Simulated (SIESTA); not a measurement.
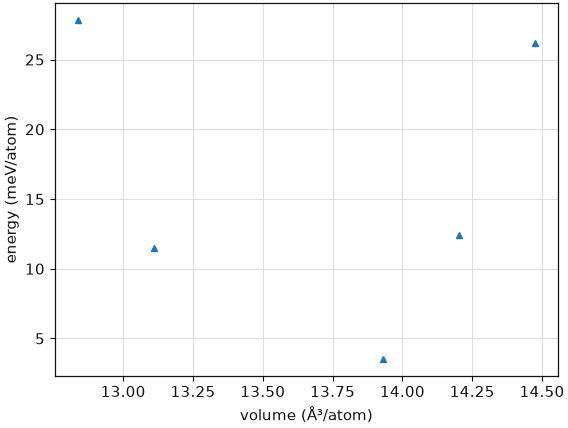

The picture above shows the energy against volume for SiO₂, space group P6_222 (No. 180).

Cell as given: a = 5.061 Å, b = 5.061 Å, c = 5.541 Å, α = 90.00°, β = 90.00°, γ = 120.00°; 9 atoms.

Method: DFT in numerical atomic orbitals with pseudopotentials, no spin polarisation; energies at scaled volumes of the given cell, shape and fractions fixed, counted from the fit's minimum, third-order Birch-Murnaghan fit (SIESTA 5.4.2). Level: LDA.

- k mesh: 4×4×4
- occupations: Fermi–Dirac
- smearing width: 0.05 eV
- potentials: PseudoDojo 0.4 standard, converted to PSML, two zetas on semicore shells
- program settings: basis DZP, mesh cutoff 800 Ry

The points at volume 13.38 Å³/atom and 13.66 Å³/atom are left out of the plot. What values does the calculation give there?

```tsv
volume (Å³/atom)	energy (meV/atom)
13.38	2.48
13.66	0.03
```

Limits of the calculation: mulliken charges mean little with such far-reaching orbitals; the atomic fractions, and in a volume scan the shape, are frozen while scaling, which makes layered, chain and framework solids too stiff.

Time and hardware: the LDA equation of state behind this (9 atoms in its input) needed 11 min (wall time) on one thread of Arm Neoverse V1. The host was shared with other jobs, which can slow a run.
